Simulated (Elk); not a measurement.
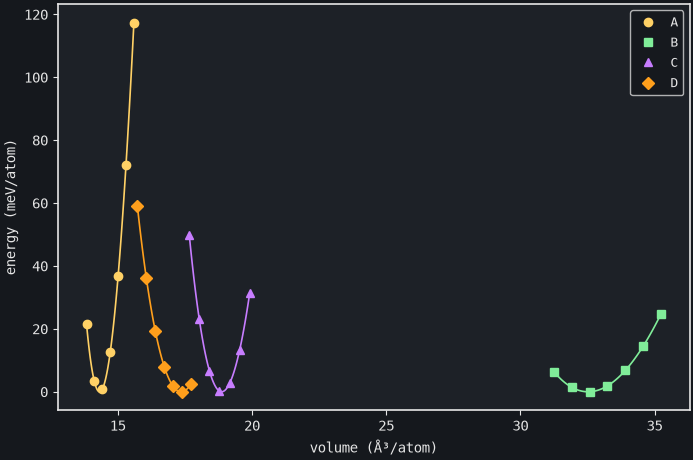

The plot gives the computed energy against volume, with one curve for each element, for Os, Ta, Ti and Y (all in space group Fm-3m (No. 225)). The labels are replaced by letters.

Calculation (Elk 11.2.3 (patched build)): all-electron LAPW DFT, no spin polarisation; energies at scaled volumes of the given cell, shape and fractions fixed, counted from the fit's minimum, third-order Birch-Murnaghan fit. Level: PBE.

- occupations: Fermi–Dirac
- smearing width: 0.05 eV
- potentials: APW+lo converged

Question: Which letter stands for which compound?

Answer: A: Os; B: Y; C: Ta; D: Ti.

Run times: 4 timed runs behind this (PBE single point) took 54 s to 1.9 min of wall time each, on 4 threads of Arm Neoverse V1 or Intel Xeon Platinum 8488C (Sapphire Rapids). The hosts were shared with other jobs.
